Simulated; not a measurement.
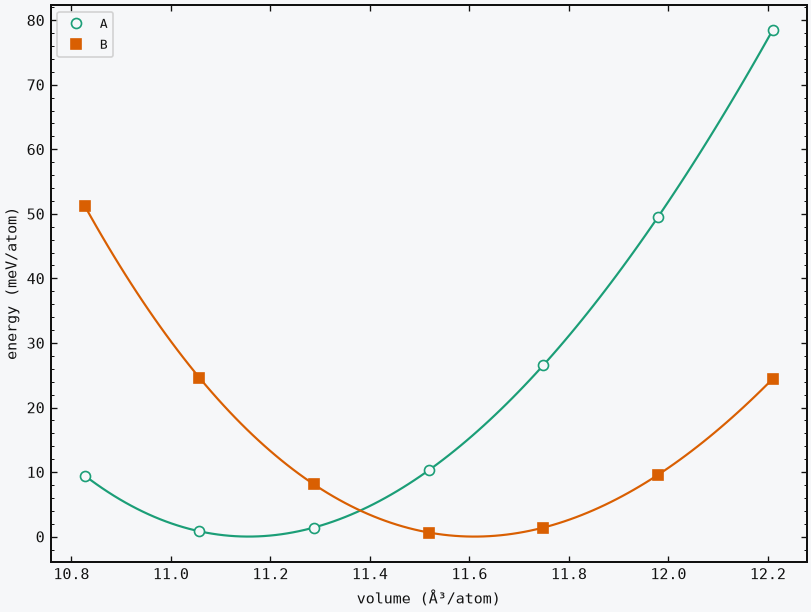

The figure compares two calculations of the energy against volume, each curve from its own zero. The first is for HfN, space group P6_3/mmc (No. 194).

The cell holds 4 atoms.

How it was computed, with an electronic-structure code: all-electron LAPW DFT, no spin polarisation; energies at scaled volumes of the given cell, shape and fractions fixed, counted from the fit's minimum, third-order Birch-Murnaghan fit. Level: LDA.

| setting | value |
| --- | --- |
| k mesh | 10×10×5 |
| occupations | Fermi–Dirac |
| smearing width | 0.05 eV |
| potentials | all electron LAPW, scalar relativistic |
| program settings | basis error eV/atom 0.002 |

In the second, the level changes from LDA to r2SCAN.

Which of A and B is the second calculation, and what did the change do?

B. The equilibrium volume rises from 11.16 to 11.61 Å³/atom (+4.0 %) and the bulk modulus falls from 296 to 276 GPa (−6.8 %).

For both, limits of the calculation: the atomic fractions, and in a volume scan the shape, are frozen while scaling, which makes layered, chain and framework solids too stiff.

V0 and the bulk modulus come from third-order Birch–Murnaghan fits.

Wall time of the runs with 4 atoms in the input: LDA equation of state, 2.6 min; r2SCAN equation of state, 3.2 min. They ran on 2 threads of Arm Neoverse V1. The times give a sense of scale, and aren't a controlled comparison. The hosts were shared, so the times are rough. The program was a development build.
